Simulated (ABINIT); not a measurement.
## Electronic-structure run of C (part 4 of 4)

C (4 atoms in the cell); Kohn-Sham DFT of a periodic cell, AM05, JTH PAW PBE v2.0, no spin polarisation (ABINIT 10.8.3); cutoff 544.23 eV, 12×12×7 k-mesh, fermi-dirac of 0.05 eV. The structure derives from an entry of the Crystallography Open Database.

Geometry of the input (Å; fractional positions):
```
2.5221  0.0000  0.0000
-1.2611  2.1842  0.0000
0.0000  0.0000  4.1186
C  0.6667  0.3333  0.9375
C  0.3333  0.6667  0.4375
C  0.6667  0.3333  0.5625
C  0.3333  0.6667  0.0625
```

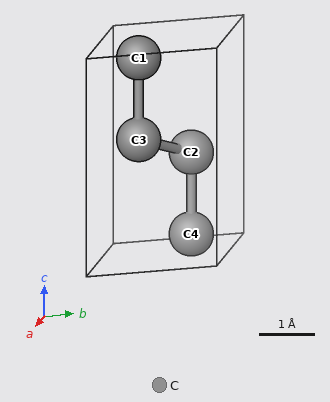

Fig. 1: The structure as given in the input (ball-and-stick view of the cell of the calculation, seen slightly off an axis; atoms are numbered from 1 in the order of the input).

### What the program printed, continued
```
--- !ResultsGS
iteration_state: {dtset: 2, }
comment   : Summary of ground state results
lattice_vectors:
- [  4.7660783,   0.0000000,   0.0000000, ]
- [ -2.3830391,   4.1275449,   0.0000000, ]
- [  0.0000000,   0.0000000,   7.7830260, ]
lattice_lengths: [   4.76608,    4.76608,    7.78303, ]
lattice_angles: [ 90.000,  90.000, 120.000, ] # degrees, (23, 13, 12)
lattice_volume:   1.5310926E+02
convergence: {deltae:  0.000E+00, res2:  0.000E+00, residm:  9.988E-13, diffor:  0.000E+00, }
etotal    :  -2.28383245E+01
entropy   :   0.00000000E+00
fermie    :   4.43671993E-01
cartesian_stress_tensor: null
pressure_GPa: null
xred      :
- [  6.6667E-01,   3.3333E-01,   9.3750E-01,  C]
- [  3.3333E-01,   6.6667E-01,   4.3750E-01,  C]
- [  6.6667E-01,   3.3333E-01,   5.6250E-01,  C]
- [  3.3333E-01,   6.6667E-01,   6.2500E-02,  C]
cartesian_forces: null
force_length_stats: {min: null, max: null, mean: null, }
...

 Integrated electronic density in atomic spheres:
 ------------------------------------------------
 Atom  Sphere_radius  Integrated_density
    1        1.50737          2.64734563
    2        1.50737          2.64734563
    3        1.50737          2.64734563
    4        1.50737          2.64734563

================================================================================

 ----iterations are completed or convergence reached----

 Mean square residual over all n,k,spin=   38.818E-14; max=  99.883E-14
 reduced coordinates (array xred) for    4 atoms
       0.666666666330      0.333333332991      0.937499999533
       0.333333332997      0.666666666325      0.437499999533
       0.666666666330      0.333333332991      0.562499999791
       0.333333332997      0.666666666325      0.062499999791

 cartesian coordinates (angstrom) at end:
    1      1.26104999958301     0.72806755622783     3.86118749807506
    2     -0.00000000041699     1.45613511320249     1.80188749807506
    3      1.26104999958301     0.72806755622783     2.31671249913946
    4     -0.00000000041699     1.45613511320249     0.25741249913946
 length scales=  4.766078262152  4.766078262152  7.783026022164 bohr
              =  2.522100000000  2.522100000000  4.118600000000 angstroms
 Eigenvalues (hartree) for nkpt=  56  k points:
 kpt#   1, nband= 16, wtk=  1.00000, kpt=  0.0000  0.0000  0.0000 (reduced coord)
  -0.41460   -0.19780   -0.11947    0.26605    0.26605    0.37050    0.38753    0.38753
   0.55897    0.55897    0.59905    0.66829    0.73528    0.73528    0.90779    1.02054
 kpt#   2, nband= 16, wtk=  1.00000, kpt=  0.0556  0.0000  0.0000 (reduced coord)
  -0.41182   -0.19530   -0.11688    0.25146    0.26003    0.36576    0.37535    0.38225
   0.56146    0.56686    0.60443    0.67743    0.73785    0.74444    0.91079    1.01626
 kpt#   3, nband= 16, wtk=  1.00000, kpt=  0.1111  0.0000  0.0000 (reduced coord)
  -0.40346   -0.18780   -0.10917    0.21316    0.24431    0.34334    0.35246    0.36822
   0.56453    0.58747    0.61724    0.70278    0.74451    0.76980    0.92013    0.98222
 kpt#   4, nband= 16, wtk=  1.00000, kpt=  0.1667  0.0000  0.0000 (reduced coord)
  -0.38959   -0.17535   -0.09664    0.16132    0.22360    0.29953    0.33195    0.34938
   0.56396    0.61408    0.63251    0.73476    0.75290    0.80654    0.93344    0.93605
 kpt#   5, nband= 16, wtk=  1.00000, kpt=  0.2222  0.0000  0.0000 (reduced coord)
  -0.37029   -0.15801   -0.07994    0.10394    0.20197    0.24988    0.30537    0.32937
   0.56017    0.63985    0.64792    0.75327    0.76115    0.84944    0.90957    0.95595
 kpt#   6, nband= 16, wtk=  1.00000, kpt=  0.2778  0.0000  0.0000 (reduced coord)
  -0.34571   -0.13588   -0.06118    0.04722    0.18207    0.19813    0.27405    0.31073
   0.55460    0.66002    0.66269    0.74254    0.76909    0.89365    0.92832    0.95902
 kpt#   7, nband= 16, wtk=  1.00000, kpt=  0.3333  0.0000  0.0000 (reduced coord)
  -0.31614   -0.10917   -0.05283    0.00551    0.14667    0.16548    0.23976    0.29507
   0.54848    0.67300    0.67602    0.71908    0.77780    0.93448    0.93595    0.97165
 kpt#   8, nband= 16, wtk=  1.00000, kpt=  0.3889  0.0000  0.0000 (reduced coord)
  -0.28226   -0.08622   -0.07832    0.01041    0.09733    0.15312    0.20536    0.28334
   0.54295    0.67992    0.68670    0.69861    0.78842    0.90952    0.96754    1.02014
 kpt#   9, nband= 16, wtk=  1.00000, kpt=  0.4444  0.0000  0.0000 (reduced coord)
  -0.24641   -0.13151   -0.04486    0.03081    0.05247    0.14552    0.17625    0.27612
   0.53909    0.68296    0.68578    0.69352    0.80000    0.88696    0.98905    1.06029
 kpt#  10, nband= 16, wtk=  1.00000, kpt=  0.5000  0.0000  0.0000 (reduced coord)
  -0.22387   -0.15778   -0.02182    0.02559    0.04110    0.14296    0.16350    0.27368
   0.53770    0.68148    0.68377    0.69584    0.80612    0.87698    0.99651    1.07492
 kpt#  11, nband= 16, wtk=  1.00000, kpt=  0.4667  0.0667  0.0000 (reduced coord)
  -0.22109   -0.15569   -0.01944    0.02775    0.04293    0.12742    0.16269    0.26083
   0.55967    0.62728    0.71102    0.73809    0.81036    0.87616    0.99554    1.07383
 kpt#  12, nband= 16, wtk=  1.00000, kpt=  0.4333  0.1333  0.0000 (reduced coord)
  -0.21275   -0.14990   -0.01232    0.03389    0.04510    0.09330    0.15954    0.22804
   0.57717    0.61640    0.74783    0.78803    0.82572    0.87314    0.99256    1.05903
 kpt#  13, nband= 16, wtk=  1.00000, kpt=  0.4000  0.2000  0.0000 (reduced coord)
  -0.19892   -0.14249   -0.00044    0.02422    0.04253    0.07988    0.15211    0.18663
   0.53724    0.69213    0.78510    0.82509    0.86100    0.86641    0.98645    1.01122
 kpt#  14, nband= 16, wtk=  1.00000, kpt=  0.3667  0.2667  0.0000 (reduced coord)
  -0.17967   -0.13989   -0.01166    0.01616    0.04846    0.09390    0.13806    0.14897
   0.51189    0.77325    0.81167    0.84015    0.85403    0.91340    0.95365    0.97366
 kpt#  15, nband= 16, wtk=  1.00000, kpt=  0.3333  0.3333  0.0000 (reduced coord)
  -0.15521   -0.15521   -0.02675    0.03745    0.03745    0.11636    0.11636    0.13316
   0.50345    0.83096    0.83096    0.83463    0.83463    0.91845    0.95374    0.95374
 kpt#  16, nband= 16, wtk=  1.00000, kpt=  0.3030  0.3030  0.0000 (reduced coord)
  -0.18637   -0.12876   -0.01673    0.00898    0.06084    0.09124    0.14115    0.14310
   0.50982    0.81010    0.81112    0.81138    0.85605    0.93396    0.94326    0.95392
 kpt#  17, nband= 16, wtk=  1.00000, kpt=  0.2727  0.2727  0.0000 (reduced coord)
  -0.22370   -0.09900   -0.02538    0.00665    0.06379    0.08798    0.16505    0.16903
   0.52704    0.76845    0.78371    0.78577    0.87839    0.91520    0.92801    0.95173
 kpt#  18, nband= 16, wtk=  1.00000, kpt=  0.2424  0.2424  0.0000 (reduced coord)
  -0.26094   -0.06811   -0.05932    0.03728    0.03834    0.11873    0.19277    0.19900
   0.55146    0.72594    0.75454    0.76313    0.88736    0.89766    0.90878    0.93997
 kpt#  19, nband= 16, wtk=  1.00000, kpt=  0.2121  0.2121  0.0000 (reduced coord)
  -0.29554   -0.09066   -0.04529    0.02573    0.07231    0.15288    0.22369    0.22995
   0.57792    0.68730    0.72556    0.74639    0.85591    0.88068    0.92780    0.93091
 kpt#  20, nband= 16, wtk=  1.00000, kpt=  0.1818  0.1818  0.0000 (reduced coord)
  -0.32641   -0.11852   -0.04853    0.04492    0.10990    0.19007    0.25621    0.26053
   0.59883    0.65346    0.69814    0.74014    0.82458    0.86317    0.92181    0.95605
 kpt#  21, nband= 16, wtk=  1.00000, kpt=  0.1515  0.1515  0.0000 (reduced coord)
  -0.35300   -0.14247   -0.06589    0.08427    0.14827    0.22971    0.28879    0.28935
   0.60704    0.62475    0.67317    0.74456    0.79725    0.84360    0.92512    0.97963
 kpt#  22, nband= 16, wtk=  1.00000, kpt=  0.1212  0.1212  0.0000 (reduced coord)
  -0.37502   -0.16226   -0.08387    0.12982    0.18526    0.27079    0.31516    0.31974
   0.60128    0.60340    0.65109    0.74551    0.77469    0.82024    0.93941    0.95480
 kpt#  23, nband= 16, wtk=  1.00000, kpt=  0.0909  0.0909  0.0000 (reduced coord)
  -0.39227   -0.17776   -0.09902    0.17657    0.21820    0.31154    0.33712    0.34709
   0.58298    0.59320    0.63201    0.72783    0.75723    0.79283    0.93365    0.96456
 kpt#  24, nband= 16, wtk=  1.00000, kpt=  0.0606  0.0606  0.0000 (reduced coord)
  -0.40466   -0.18887   -0.11027    0.22003    0.24411    0.34874    0.35455    0.36874
   0.56978    0.57957    0.61595    0.69927    0.74493    0.76488    0.91884    0.99601
 kpt#  25, nband= 16, wtk=  1.00000, kpt=  0.0303  0.0303  0.0000 (reduced coord)
  -0.41212   -0.19556   -0.11715    0.25314    0.26049    0.36627    0.37671    0.38270
   0.56171    0.56558    0.60390    0.67646    0.73767    0.74338    0.91047    1.01737
 kpt#  26, nband= 16, wtk=  1.00000, kpt=  0.0000  0.0000  0.0000 (reduced coord)
  -0.41460   -0.19780   -0.11947    0.26605    0.26605    0.37050    0.38753    0.38753
   0.55897    0.55897    0.59905    0.66829    0.73528    0.73528    0.90779    1.02054
 kpt#  27, nband= 16, wtk=  1.00000, kpt=  0.0000  0.0000  0.1000 (reduced coord)
  -0.41204   -0.21951   -0.09349    0.26811    0.26811    0.35469    0.38251    0.38251
   0.56427    0.56427    0.60612    0.66806    0.73031    0.73031    0.90972    1.02269
 kpt#  28, nband= 16, wtk=  1.00000, kpt=  0.0000  0.0000  0.2000 (reduced coord)
  -0.40437   -0.25607   -0.04420    0.27423    0.27423    0.31398    0.36931    0.36931
   0.57851    0.57851    0.62161    0.66728    0.71645    0.71645    0.91584    1.02817
 kpt#  29, nband= 16, wtk=  1.00000, kpt=  0.0000  0.0000  0.3000 (reduced coord)
  -0.39162   -0.29170    0.01230    0.25943    0.28420    0.28420    0.35159    0.35159
   0.59855    0.59855    0.63723    0.66565    0.69620    0.69620    0.92669    1.00757
 kpt#  30, nband= 16, wtk=  1.00000, kpt=  0.0000  0.0000  0.4000 (reduced coord)
  -0.37384   -0.32364    0.07271    0.19847    0.29767    0.29767    0.33248    0.33248
   0.62193    0.62193    0.64934    0.66266    0.67230    0.67230    0.94228    0.98413
 kpt#  31, nband= 16, wtk=  1.00000, kpt=  0.0000  0.0000  0.5000 (reduced coord)
  -0.35113   -0.35113    0.13537    0.13537    0.31406    0.31406    0.31406    0.31406
   0.64698    0.64698    0.64698    0.64698    0.65755    0.65755    0.96189    0.96189
 kpt#  32, nband= 16, wtk=  1.00000, kpt=  0.0556  0.0000  0.5000 (reduced coord)
  -0.34838   -0.34838    0.13674    0.13674    0.30036    0.30036    0.30848    0.30848
   0.64468    0.64468    0.65580    0.65580    0.66679    0.66679    0.95749    0.95749
 kpt#  33, nband= 16, wtk=  1.00000, kpt=  0.1111  0.0000  0.5000 (reduced coord)
  -0.34017   -0.34017    0.14039    0.14039    0.26488    0.26488    0.29374    0.29374
   0.63515    0.63515    0.67977    0.67977    0.69223    0.69223    0.94503    0.94503
 kpt#  34, nband= 16, wtk=  1.00000, kpt=  0.1667  0.0000  0.5000 (reduced coord)
  -0.32653   -0.32653    0.14374    0.14374    0.21941    0.21941    0.27407    0.27407
   0.62182    0.62182    0.71322    0.71322    0.72016    0.72016    0.92900    0.92900
 kpt#  35, nband= 16, wtk=  1.00000, kpt=  0.2222  0.0000  0.5000 (reduced coord)
  -0.30757   -0.30757    0.13148    0.13148    0.18582    0.18582    0.25331    0.25331
   0.60812    0.60812    0.73487    0.73487    0.74991    0.74991    0.92054    0.92054
 kpt#  36, nband= 16, wtk=  1.00000, kpt=  0.2778  0.0000  0.5000 (reduced coord)
  -0.28346   -0.28346    0.08628    0.08628    0.18491    0.18491    0.23405    0.23405
   0.59661    0.59661    0.72626    0.72626    0.78420    0.78420    0.92887    0.92887
 kpt#  37, nband= 16, wtk=  1.00000, kpt=  0.3333  0.0000  0.5000 (reduced coord)
  -0.25454   -0.25454    0.03222    0.03222    0.19407    0.19407    0.21792    0.21792
   0.58913    0.58913    0.70095    0.70095    0.81185    0.81185    0.94683    0.94683
 kpt#  38, nband= 16, wtk=  1.00000, kpt=  0.3889  0.0000  0.5000 (reduced coord)
  -0.22159   -0.22159   -0.02058   -0.02058    0.20375    0.20375    0.20586    0.20586
   0.58683    0.58683    0.67139    0.67139    0.83092    0.83092    0.96246    0.96246
 kpt#  39, nband= 16, wtk=  1.00000, kpt=  0.4444  0.0000  0.5000 (reduced coord)
  -0.18735   -0.18735   -0.06724   -0.06724    0.19843    0.19843    0.21081    0.21081
   0.58949    0.58949    0.64658    0.64658    0.84161    0.84161    0.97137    0.97137
 kpt#  40, nband= 16, wtk=  1.00000, kpt=  0.5000  0.0000  0.5000 (reduced coord)
  -0.16693   -0.16693   -0.09187   -0.09187    0.19593    0.19593    0.21339    0.21339
   0.59247    0.59247    0.63573    0.63573    0.84499    0.84499    0.97410    0.97410
 kpt#  41, nband= 16, wtk=  1.00000, kpt=  0.4667  0.0667  0.5000 (reduced coord)
  -0.16429   -0.16429   -0.08972   -0.08972    0.17643    0.17643    0.21847    0.21847
   0.61205    0.61205    0.63784    0.63784    0.83465    0.83465    0.97339    0.97339
 kpt#  42, nband= 16, wtk=  1.00000, kpt=  0.4333  0.1333  0.5000 (reduced coord)
  -0.15644   -0.15644   -0.08370   -0.08370    0.13595    0.13595    0.22350    0.22350
   0.64394    0.64394    0.66172    0.66172    0.81021    0.81021    0.96788    0.96788
 kpt#  43, nband= 16, wtk=  1.00000, kpt=  0.4000  0.2000  0.5000 (reduced coord)
  -0.14368   -0.14368   -0.07562   -0.07562    0.08927    0.08927    0.22775    0.22775
   0.65343    0.65343    0.71871    0.71871    0.78878    0.78878    0.95545    0.95545
 kpt#  44, nband= 16, wtk=  1.00000, kpt=  0.3667  0.2667  0.5000 (reduced coord)
  -0.12723   -0.12723   -0.07068   -0.07068    0.04993    0.04993    0.23114    0.23114
   0.66406    0.66406    0.73125    0.73125    0.81261    0.81261    0.94292    0.94292
 kpt#  45, nband= 16, wtk=  1.00000, kpt=  0.3333  0.3333  0.5000 (reduced coord)
  -0.11526   -0.11526   -0.07373   -0.07373    0.03460    0.03460    0.23256    0.23256
   0.66950    0.66950    0.72374    0.72374    0.83556    0.83556    0.94315    0.94315
 kpt#  46, nband= 16, wtk=  1.00000, kpt=  0.3030  0.3030  0.5000 (reduced coord)
  -0.13190   -0.13190   -0.06147   -0.06147    0.04451    0.04451    0.23109    0.23109
   0.66604    0.66604    0.73095    0.73095    0.82192    0.82192    0.93091    0.93091
 kpt#  47, nband= 16, wtk=  1.00000, kpt=  0.2727  0.2727  0.5000 (reduced coord)
  -0.16532   -0.16532   -0.03426   -0.03426    0.06737    0.06737    0.22641    0.22641
   0.66176    0.66176    0.74623    0.74623    0.79498    0.79498    0.90872    0.90872
 kpt#  48, nband= 16, wtk=  1.00000, kpt=  0.2424  0.2424  0.5000 (reduced coord)
  -0.20086   -0.20086   -0.00086   -0.00086    0.09692    0.09692    0.21875    0.21875
   0.66122    0.66122    0.75592    0.75592    0.77143    0.77143    0.89228    0.89228
 kpt#  49, nband= 16, wtk=  1.00000, kpt=  0.2121  0.2121  0.5000 (reduced coord)
  -0.23442   -0.23442    0.03658    0.03658    0.13003    0.13003    0.20933    0.20933
   0.66365    0.66365    0.73168    0.73168    0.77895    0.77895    0.88649    0.88649
 kpt#  50, nband= 16, wtk=  1.00000, kpt=  0.1818  0.1818  0.5000 (reduced coord)
  -0.26456   -0.26456    0.07659    0.07659    0.16332    0.16332    0.20148    0.20148
   0.66602    0.66602    0.70571    0.70571    0.78486    0.78486    0.89086    0.89086
 kpt#  51, nband= 16, wtk=  1.00000, kpt=  0.1515  0.1515  0.5000 (reduced coord)
  -0.29061   -0.29061    0.11572    0.11572    0.18298    0.18298    0.21114    0.21114
   0.66544    0.66544    0.68455    0.68455    0.78214    0.78214    0.90087    0.90087
 kpt#  52, nband= 16, wtk=  1.00000, kpt=  0.1212  0.1212  0.5000 (reduced coord)
  -0.31221   -0.31221    0.14109    0.14109    0.19680    0.19680    0.24132    0.24132
   0.66024    0.66024    0.67054    0.67054    0.76562    0.76562    0.91417    0.91417
 kpt#  53, nband= 16, wtk=  1.00000, kpt=  0.0909  0.0909  0.5000 (reduced coord)
  -0.32916   -0.32916    0.14376    0.14376    0.23161    0.23161    0.27065    0.27065
   0.65268    0.65268    0.66297    0.66297    0.73439    0.73439    0.93056    0.93056
 kpt#  54, nband= 16, wtk=  1.00000, kpt=  0.0606  0.0606  0.5000 (reduced coord)
  -0.34134   -0.34134    0.13993    0.13993    0.27090    0.27090    0.29400    0.29400
   0.64807    0.64807    0.65741    0.65741    0.69690    0.69690    0.94669    0.94669
 kpt#  55, nband= 16, wtk=  1.00000, kpt=  0.0303  0.0303  0.5000 (reduced coord)
  -0.34868   -0.34868    0.13659    0.13659    0.30190    0.30190    0.30893    0.30893
   0.64685    0.64685    0.65209    0.65209    0.66671    0.66671    0.95796    0.95796
 kpt#  56, nband= 16, wtk=  1.00000, kpt=  0.0000  0.0000  0.5000 (reduced coord)
  -0.35113   -0.35113    0.13537    0.13537    0.31406    0.31406    0.31406    0.31406
   0.64698    0.64698    0.64698    0.64698    0.65755    0.65755    0.96189    0.96189

== END DATASET(S) ==============================================================
================================================================================

 -outvars: echo values of variables after computation  --------
            acell      4.7660782622E+00  4.7660782622E+00  7.7830260222E+00 Bohr
           etotal1    -2.2838324547E+01
            fcart1    -3.3897620749E-28 -6.5236001546E-29 -5.0644423364E-04
                       1.1299206916E-28 -3.2618000773E-28 -5.0644423364E-04
                      -7.9094448414E-28  1.2394840294E-27  5.0644423364E-04
                       1.0169286225E-27 -8.4806802010E-28  5.0644423364E-04
            rprim      1.0000000000E+00  0.0000000000E+00  0.0000000000E+00
                      -5.0000000000E-01  8.6602540380E-01  0.0000000000E+00
                       0.0000000000E+00  0.0000000000E+00  1.0000000000E+00
           strten1     4.5482092518E-04  4.5482092474E-04 -3.9144538617E-04
                       0.0000000000E+00  0.0000000000E+00  0.0000000000E+00
           xangst      1.2610499996E+00  7.2806755623E-01  3.8611874981E+00
                      -4.1699370683E-10  1.4561351132E+00  1.8018874981E+00
                       1.2610499996E+00  7.2806755623E-01  2.3167124991E+00
                      -4.1699370683E-10  1.4561351132E+00  2.5741249914E-01
             xred      6.6666666633E-01  3.3333333299E-01  9.3749999953E-01
                       3.3333333300E-01  6.6666666632E-01  4.3749999953E-01
                       6.6666666633E-01  3.3333333299E-01  5.6249999979E-01
                       3.3333333300E-01  6.6666666632E-01  6.2499999791E-02
 Calculation completed.
```

### Summary

| quantity | value |
| --- | --- |
| outcome | converged |
| space group (tolerance 0.01 Å) | P6₃/mmc (194) |
| electrons treated | 16 |
| free energy | −621.4625 eV |
| Fermi energy | 12.073 eV |
| gap on the k-point mesh | 3.15 eV |
| gap on the band path | 3.15 eV |
| pressure | −5.08 GPa |
| largest force (length of the vector) | 0.026 eV/Å |
| hardware | 1 thread of Arm Neoverse V2, 24 GiB of memory available, shared host |
| wall time | 21 s |
| peak memory | 0.11 GiB |
